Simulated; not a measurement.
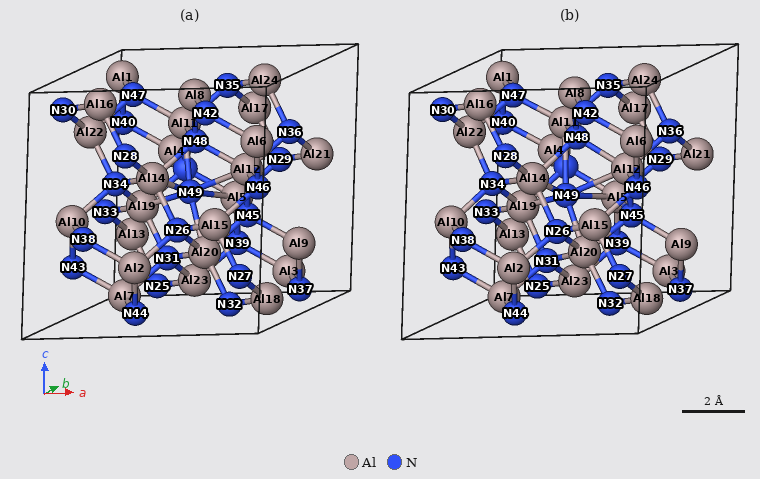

The structure of a defect cell of composition Al24N25 (coarse preliminary run) before (left) and after (right) a relaxation, at one scale.

Style: ball-and-stick. Shown: the cell of the calculation (origin shifted), slightly off an axis.

Case: N interstitial, charge +0, atoms relaxed at the host's cell.

The calculation used an electronic-structure code, DFT PBE, scalar-relativistic, plane waves, PAW. Settings: plane-wave cutoff 420 eV; k-point mesh 1 × 1 × 1; occupations gaussian; smearing width 0.01 eV; collinear spin; atoms relaxed in a fixed cell; force threshold 0.025 eV/Å; at most 45 steps.

Describe what moved and what it gained.

An N atom moves most: 0.18 Å along [−1 −1 −1]. By element the largest moves are N 0.18 Å, Al 0.09 Å. The lattice vectors keep their values. Some distances before and after: Al–N 2.323 → 2.463 Å, Al–N 2.090 → 1.985 Å, Al–N 1.915 → 2.000 Å, Al–N 1.902 → 1.951 Å. Bond angles that change, for instance: N–Al–N 59.9° → 67.6°, N–Al–N 110.7° → 117.0°, Al–N–Al 97.0° → 102.7°. After 5 geometry steps the energy has fallen by 1.016 eV per cell of the calculation. Largest force component: 2.7 eV/Å at the start, 0.0079 eV/Å at the end. The run took 23 s on 4 threads of Arm Neoverse V2 (shared host), peak memory 0.74 GiB.

Limits of the set-up: the periodic images lie only 8.0 Å apart, so the values are limited by the cell's size.
